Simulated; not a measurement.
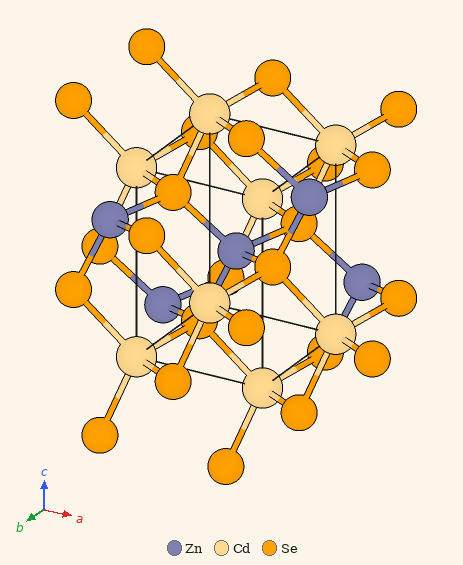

This ball-and-stick model is shown from a general direction. The wireframe shows the conventional unit cell. The first bonded neighbours in the surrounding cells are also shown.

ZnCdSe₂, space group P-4m2 (No. 115), a = 4.20 Å, b = 4.20 Å, c = 6.02 Å, α = 90.00°, β = 90.00°, γ = 90.00°.

The numbers come from an electronic-structure code, DFT r2SCAN, scalar-relativistic, plane waves, PAW, using wavefunction cutoff 500 eV, an 8×8×6 sampling of the Brillouin zone, Gaussian smearing of 0.02 eV, no spin polarisation.

**Metal or not?**

A semiconductor at this level, with a gap of 1.21 eV on the k-mesh (the true edges may lie between mesh points, so the gap can be somewhat smaller).

The cell started as a structure listed in the Materials Project. Earlier steps of the study may have refined or changed the cell and positions. An electronic-structure calculation with the program was run on it.

Run time: the run behind this (4 atoms in its input, 2 SCF iterations) needed 31 s of wall time on one thread of Intel Xeon at 2.7 GHz, with a peak memory of 0.64 GiB. The host was shared, and the program was a development build.
